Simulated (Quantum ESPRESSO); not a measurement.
# Electronic-structure run of PbTe (part 2 of 2)

PbTe (Pm-3m, 2 atoms in the cell); Kohn-Sham DFT of a periodic cell, PBE, spin-orbit coupling, PseudoDojo 0.4 FR PBE standard, no spin polarisation (Quantum ESPRESSO 7.5); cutoff 1088.45 eV, 7×7×7 k-mesh, fermi-dirac of 0.05 eV. The structure derives from a Materials Project entry.

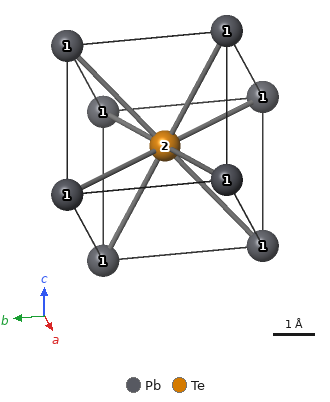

*The input geometry (ball-and-stick view of the cell of the calculation, seen at an oblique angle; atoms are numbered from 1 in the order of the input). An atom can appear more than once, as a periodic image.*

What the program printed, continued:
```
          k = 0.1429 0.1429 0.1429 (  5227 PWs)   bands (ev):

   -27.3474 -27.3474 -27.3474 -27.3474 -25.8824 -25.8824 -25.8823 -25.8823
   -25.8815 -25.8815  -8.3980  -8.3980  -8.3980  -8.3980  -5.8403  -5.8403
    -5.8375  -5.8375  -5.8033  -5.8033  -1.7453  -1.7453   2.6000   2.6000
     7.3368   7.3368   8.0459   8.0459   9.8749   9.8749  11.8658  11.8658
    13.7849  13.7849  14.5238  14.5238  15.7035  15.7035  15.9054  15.9054
    19.4748  19.4748  19.8499  19.8499

          k = 0.1429 0.1429 0.2857 (  5225 PWs)   bands (ev):

   -27.3475 -27.3475 -27.3470 -27.3470 -25.8824 -25.8824 -25.8817 -25.8817
   -25.8815 -25.8815  -8.3990  -8.3990  -8.3936  -8.3936  -5.8406  -5.8406
    -5.8241  -5.8241  -5.8119  -5.8119  -1.3221  -1.3221   2.1186   2.1186
     7.0595   7.0595   8.3084   8.3084   9.5444   9.5444  11.5599  11.5599
    12.7757  12.7757  14.2061  14.2061  16.0609  16.0609  17.8551  17.8551
    18.7743  18.7743  19.5514  19.5514

          k = 0.1429 0.1429 0.4286 (  5217 PWs)   bands (ev):

   -27.3475 -27.3475 -27.3467 -27.3467 -25.8825 -25.8825 -25.8819 -25.8819
   -25.8808 -25.8808  -8.3998  -8.3998  -8.3902  -8.3902  -5.8437  -5.8437
    -5.8169  -5.8169  -5.8120  -5.8120  -0.8197  -0.8197   1.4819   1.4819
     7.3982   7.3982   8.3555   8.3555   8.9867   8.9867  11.1743  11.1743
    12.3675  12.3675  14.0040  14.0040  16.5468  16.5468  18.2899  18.2899
    18.7561  18.7561  18.9786  18.9786

          k = 0.1429 0.2857 0.2857 (  5219 PWs)   bands (ev):

   -27.3473 -27.3473 -27.3469 -27.3469 -25.8821 -25.8821 -25.8819 -25.8819
   -25.8810 -25.8810  -8.3969  -8.3969  -8.3925  -8.3925  -5.8328  -5.8328
    -5.8279  -5.8279  -5.8121  -5.8121  -0.9418  -0.9418   2.0676   2.0676
     6.4723   6.4723   8.2834   8.2834   8.5790   8.5790  11.6157  11.6157
    12.9535  12.9535  13.5512  13.5512  17.2649  17.2649  18.5551  18.5551
    18.6589  18.6589  19.3664  19.3665

          k = 0.1429 0.2857 0.4286 (  5225 PWs)   bands (ev):

   -27.3473 -27.3473 -27.3466 -27.3466 -25.8823 -25.8823 -25.8818 -25.8818
   -25.8804 -25.8804  -8.3969  -8.3969  -8.3902  -8.3902  -5.8395  -5.8395
    -5.8265  -5.8265  -5.8034  -5.8034  -0.5254  -0.5254   1.8363   1.8363
     6.4319   6.4319   7.2461   7.2461   8.9540   8.9540  11.0481  11.0481
    12.8001  12.8001  13.9209  13.9209  17.2683  17.2683  17.9021  17.9021
    18.6931  18.6931  20.2636  20.2636

          k = 0.1429 0.4286 0.4286 (  5240 PWs)   bands (ev):

   -27.3472 -27.3472 -27.3464 -27.3464 -25.8825 -25.8825 -25.8816 -25.8816
   -25.8800 -25.8800  -8.3957  -8.3957  -8.3893  -8.3893  -5.8464  -5.8464
    -5.8258  -5.8258  -5.7941  -5.7941  -0.2432  -0.2432   2.1949   2.1949
     5.7906   5.7906   6.1478   6.1478   9.2832   9.2832  11.3023  11.3023
    12.7088  12.7088  13.3128  13.3128  17.1066  17.1066  18.2135  18.2135
    19.0538  19.0538  19.9101  19.9102

          k = 0.2857 0.2857 0.2857 (  5235 PWs)   bands (ev):

   -27.3469 -27.3469 -27.3469 -27.3469 -25.8823 -25.8823 -25.8811 -25.8811
   -25.8811 -25.8811  -8.3934  -8.3934  -8.3929  -8.3929  -5.8342  -5.8342
    -5.8197  -5.8197  -5.8140  -5.8140  -0.6182  -0.6182   2.1679   2.1679
     6.8005   6.8005   7.3821   7.3821   7.9572   7.9572  11.0009  11.0009
    11.9446  11.9446  13.4632  13.4632  18.0385  18.0385  18.8970  18.8970
    19.0497  19.0497  20.8067  20.8067

          k = 0.2857 0.2857 0.4286 (  5224 PWs)   bands (ev):

   -27.3470 -27.3470 -27.3466 -27.3466 -25.8826 -25.8826 -25.8811 -25.8811
   -25.8804 -25.8804  -8.3937  -8.3937  -8.3902  -8.3902  -5.8433  -5.8433
    -5.8158  -5.8158  -5.8043  -5.8043  -0.2899  -0.2899   2.1712   2.1712
     6.6108   6.6108   7.1021   7.1021   7.9366   7.9366   9.9753   9.9753
    11.8122  11.8122  12.9468  12.9468  18.4358  18.4358  19.3793  19.3793
    19.5950  19.5950  21.9134  21.9134

          k = 0.2857 0.4286 0.4286 (  5233 PWs)   bands (ev):

   -27.3468 -27.3468 -27.3465 -27.3465 -25.8828 -25.8828 -25.8807 -25.8807
   -25.8800 -25.8800  -8.3922  -8.3922  -8.3894  -8.3894  -5.8506  -5.8506
    -5.8103  -5.8103  -5.7973  -5.7973  -0.0729  -0.0729   2.5128   2.5128
     6.3647   6.3647   6.5565   6.5565   8.0914   8.0914   9.7469   9.7469
    10.9735  10.9735  11.7059  11.7059  19.3826  19.3826  20.4734  20.4734
    21.1373  21.1373  22.3419  22.3420

          k = 0.4286 0.4286 0.4286 (  5244 PWs)   bands (ev):

   -27.3465 -27.3465 -27.3465 -27.3465 -25.8830 -25.8830 -25.8800 -25.8800
   -25.8800 -25.8800  -8.3896  -8.3896  -8.3894  -8.3894  -5.8566  -5.8566
    -5.7981  -5.7981  -5.7967  -5.7967   0.0789   0.0789   2.8331   2.8331
     6.8448   6.8448   7.0728   7.0728   7.4992   7.4992   8.8254   8.8254
     9.7573   9.7573  10.2900  10.2900  21.6882  21.6882  22.1966  22.1966
    22.7043  22.7043  23.7783  23.7783

     the Fermi energy is     9.8500 ev

!    total energy              =    -350.11455500 Ry
     estimated scf accuracy    <          9.0E-11 Ry
     smearing contrib. (-TS)   =      -0.00112723 Ry
     internal energy E=F+TS    =    -350.11342777 Ry

     The total energy is F=E-TS. E is the sum of the following terms:
     one-electron contribution =    -120.11929898 Ry
     hartree contribution      =      75.99892825 Ry
     xc contribution           =     -88.92619830 Ry
     ewald contribution        =    -217.06685873 Ry

     convergence has been achieved in   8 iterations

     Forces acting on atoms (cartesian axes, Ry/au):

     atom    1 type  1   force =     0.00000000    0.00000000    0.00000000
     atom    2 type  2   force =     0.00000000    0.00000000    0.00000000

     Total force =     0.000000     Total SCF correction =     0.000000

     Computing stress (Cartesian axis) and pressure

          total   stress  (Ry/bohr**3)                   (kbar)     P=       -1.26
  -0.00000855   0.00000000   0.00000000           -1.26        0.00        0.00
   0.00000000  -0.00000855   0.00000000            0.00       -1.26        0.00
   0.00000000   0.00000000  -0.00000855            0.00        0.00       -1.26

=------------------------------------------------------------------------------=
   JOB DONE.
=------------------------------------------------------------------------------=
```

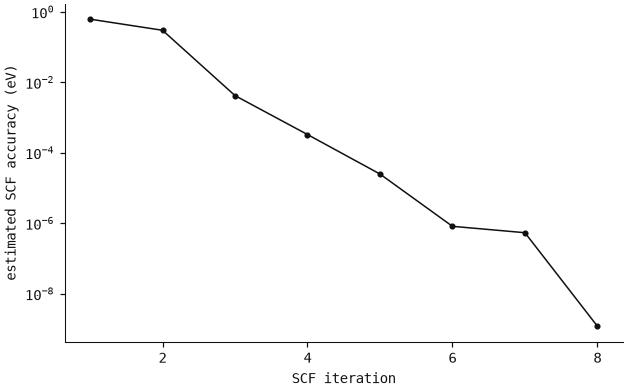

*Convergence of the self-consistent field: estimated SCF accuracy against the iteration.*

The field takes 8 iterations in all.

This output came from the following input.

The input:
```
&CONTROL
  calculation = 'scf'
  prefix = 'pwscf'
  outdir = './tmp'
  pseudo_dir = './pseudo'
  tprnfor = .true.
  tstress = .true.
  disk_io = 'low'
/
&SYSTEM
  ibrav = 0
  nat = 2
  ntyp = 2
  ecutwfc = 80
  nbnd = 44
  occupations = 'smearing'
  smearing = 'fd'
  degauss = 0.00367493
  noncolin = .true.
  lspinorb = .true.
/
&ELECTRONS
  conv_thr = 4d-10
  electron_maxstep = 120
  mixing_beta = 0.5
/
ATOMIC_SPECIES
Pb   207.2000 Pb.upf
Te   127.6000 Te.upf
CELL_PARAMETERS angstrom
   4.0022870000    0.0000000000    0.0000000000
   0.0000000000    4.0022870000    0.0000000000
   0.0000000000    0.0000000000    4.0022870000
ATOMIC_POSITIONS crystal
Pb     0.0000000000    0.0000000000    0.0000000000
Te     0.5000000000    0.5000000000    0.5000000000
K_POINTS automatic
7 7 7 0 0 0
```

File bands.in:
```
&CONTROL
  calculation = 'bands'
  prefix = 'pwscf'
  outdir = './tmp'
  pseudo_dir = './pseudo'
  disk_io = 'low'
  verbosity = 'high'
/
&SYSTEM
  ibrav = 0
  nat = 2
  ntyp = 2
  ecutwfc = 80
  nbnd = 44
  occupations = 'smearing'
  smearing = 'fd'
  degauss = 0.00367493
  noncolin = .true.
  lspinorb = .true.
/
&ELECTRONS
  conv_thr = 1d-08
  electron_maxstep = 120
  mixing_beta = 0.5
  diago_full_acc = .true.
  startingwfc = 'random'
/
ATOMIC_SPECIES
Pb   207.2000 Pb.upf
Te   127.6000 Te.upf
CELL_PARAMETERS angstrom
   4.0022870000    0.0000000000    0.0000000000
   0.0000000000    4.0022870000    0.0000000000
   0.0000000000    0.0000000000    4.0022870000
ATOMIC_POSITIONS crystal
Pb     0.0000000000    0.0000000000    0.0000000000
Te     0.5000000000    0.5000000000    0.5000000000
K_POINTS crystal
60
 0.0000000000  0.0000000000  0.0000000000 1
 0.0000000000  0.0714285714  0.0000000000 1
 0.0000000000  0.1428571429  0.0000000000 1
 0.0000000000  0.2142857143  0.0000000000 1
 0.0000000000  0.2857142857  0.0000000000 1
 0.0000000000  0.3571428571  0.0000000000 1
 0.0000000000  0.4285714286  0.0000000000 1
 0.0000000000  0.5000000000  0.0000000000 1
 0.0714285714  0.5000000000  0.0000000000 1
 0.1428571429  0.5000000000  0.0000000000 1
 0.2142857143  0.5000000000  0.0000000000 1
 0.2857142857  0.5000000000  0.0000000000 1
 0.3571428571  0.5000000000  0.0000000000 1
 0.4285714286  0.5000000000  0.0000000000 1
 0.5000000000  0.5000000000  0.0000000000 1
 0.4545454545  0.4545454545  0.0000000000 1
 0.4090909091  0.4090909091  0.0000000000 1
 0.3636363636  0.3636363636  0.0000000000 1
 0.3181818182  0.3181818182  0.0000000000 1
 0.2727272727  0.2727272727  0.0000000000 1
 0.2272727273  0.2272727273  0.0000000000 1
 0.1818181818  0.1818181818  0.0000000000 1
 0.1363636364  0.1363636364  0.0000000000 1
 0.0909090909  0.0909090909  0.0000000000 1
 0.0454545455  0.0454545455  0.0000000000 1
 0.0000000000  0.0000000000  0.0000000000 1
 0.0357142857  0.0357142857  0.0357142857 1
 0.0714285714  0.0714285714  0.0714285714 1
 0.1071428571  0.1071428571  0.1071428571 1
 0.1428571429  0.1428571429  0.1428571429 1
 0.1785714286  0.1785714286  0.1785714286 1
 0.2142857143  0.2142857143  0.2142857143 1
 0.2500000000  0.2500000000  0.2500000000 1
 0.2857142857  0.2857142857  0.2857142857 1
 0.3214285714  0.3214285714  0.3214285714 1
 0.3571428571  0.3571428571  0.3571428571 1
 0.3928571429  0.3928571429  0.3928571429 1
 0.4285714286  0.4285714286  0.4285714286 1
 0.4642857143  0.4642857143  0.4642857143 1
 0.5000000000  0.5000000000  0.5000000000 1
 0.4545454545  0.5000000000  0.4545454545 1
 0.4090909091  0.5000000000  0.4090909091 1
 0.3636363636  0.5000000000  0.3636363636 1
 0.3181818182  0.5000000000  0.3181818182 1
 0.2727272727  0.5000000000  0.2727272727 1
 0.2272727273  0.5000000000  0.2272727273 1
 0.1818181818  0.5000000000  0.1818181818 1
 0.1363636364  0.5000000000  0.1363636364 1
 0.0909090909  0.5000000000  0.0909090909 1
 0.0454545455  0.5000000000  0.0454545455 1
 0.0000000000  0.5000000000  0.0000000000 1
 0.5000000000  0.5000000000  0.0000000000 1
 0.5000000000  0.5000000000  0.0625000000 1
 0.5000000000  0.5000000000  0.1250000000 1
 0.5000000000  0.5000000000  0.1875000000 1
 0.5000000000  0.5000000000  0.2500000000 1
 0.5000000000  0.5000000000  0.3125000000 1
 0.5000000000  0.5000000000  0.3750000000 1
 0.5000000000  0.5000000000  0.4375000000 1
 0.5000000000  0.5000000000  0.5000000000 1
```

Launched with:
```bash
OMP_NUM_THREADS=1 pw.x -in pw.in > pw.out
OMP_NUM_THREADS=1 pw.x -in bands.in > bands.out
```

Summary:

| quantity | value |
| --- | --- |
| outcome | converged |
| space group (tolerance 0.01 Å) | Pm-3m (221) |
| electrons treated | 30 |
| free energy | −4763.5512 eV |
| Fermi energy | 9.850 eV |
| gap on the k-point mesh | none (metallic) |
| pressure | −0.13 GPa |
| largest force (length of the vector) | under 0.001 eV/Å |
| hardware | 1 thread of Arm Neoverse V2, 24 GiB of memory available, shared host |
| wall time | 7.8 min |
| peak memory | 0.49 GiB |

Remarks:

Further notes kept with the run: eigenvalues not converged.
